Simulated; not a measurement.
A periodic structure is given below.

```xyz
2
Lattice="2.8645 0.0000 0.0000 0.0000 2.8645 0.0000 0.0000 0.0000 2.8645" Properties=species:S:1:pos:R:3 pbc="T T T"
Al    0.0000    0.0000    0.0000
Cu    1.4323    1.4323    1.4323
```

### Say what kind of structure these coordinates give.

The structure is one of AlCu. The atoms follow space group Pm-3m (No. 221); the Bravais lattice is primitive cubic. This arrangement goes by the name caesium chloride (CsCl, B2) type. The cell comprises 1 formula unit: 1 Al, 1 Cu. Around each Al lie eight Cu in a cubic arrangement at 2.48 Å. The Cu atoms are each bonded to eight Al in a cubic arrangement at 2.48 Å. Some metal-metal contacts may not be counted. The bonds build a three-dimensional framework.

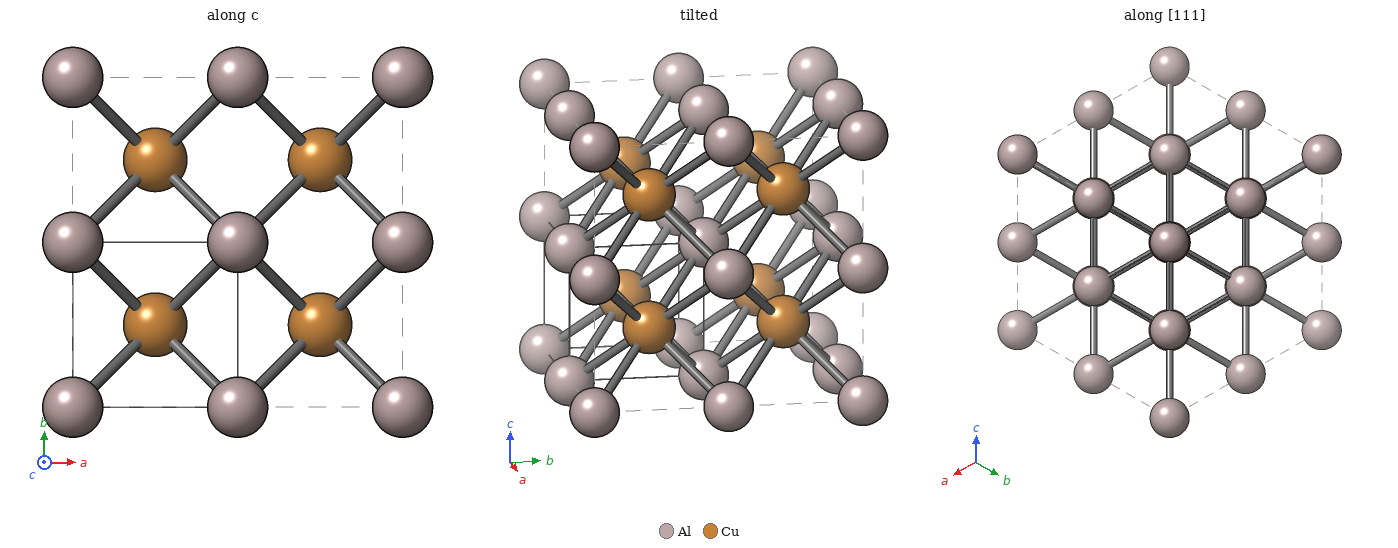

View along the c axis, slightly off an axis and along [111], drawn as a ball-and-stick model. Shown are 2×2×2 repeats of the conventional unit cell, one of them outlined in solid lines. Colours: aluminium light grey, copper orange.

Provenance: a structure listed in the Materials Project. The cell was then strained or its atoms displaced on purpose. The program was used for an electronic-structure calculation on it.

At this level of theory the cell isn't at rest (compressed, at 15 GPa), so its distances can differ from those at equilibrium, the more so the softer the solid.

The PBEsol single point behind this (2 atoms in its input) took 2.2 s of wall time on one thread of AMD EPYC 7R43 (Zen 3), with a peak memory of 0.38 GiB. Command: `dft run input.yaml --threads 1 --pin off --max-ram 2560MiB --backend cpu --events-out ev --progress --plain --runs-dir out`. The host was shared with other jobs. The program was a development build.
